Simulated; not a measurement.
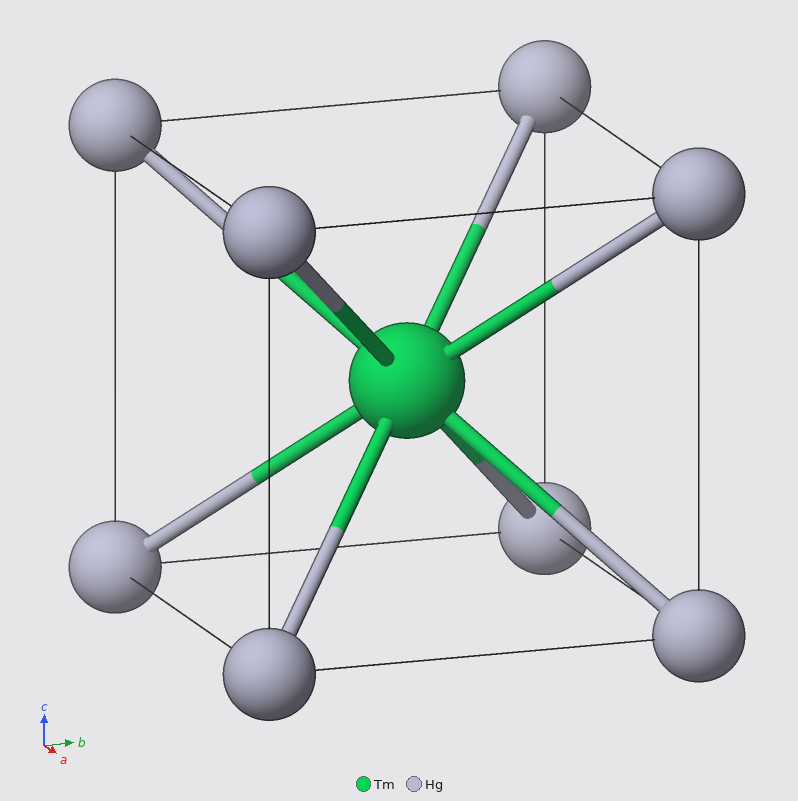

Drawn in the ball-and-stick manner and seen slightly off an axis. The parallelepiped is the conventional unit cell.

Counted as bonded: Hg–Tm up to 3.52 Å (cut-off distances).

> Find the formula by counting the atoms in the cell.

TmHg. The cell holds 1 Tm, 1 Hg, counting shared atoms by their share.

> Which of the Bravais lattices applies?

Primitive cubic.

> What does the coordination shell of Tm look like?

Eight Hg in a cubic arrangement.

The initial geometry was a structure as deposited in the Crystallography Open Database. Earlier steps of the study may have refined or changed the cell and positions. It went into a calculation with the program.

The run behind this (4 atoms in its input) needed 6.5 min (wall time) on 2 threads (processor not recorded). The program was a development build.
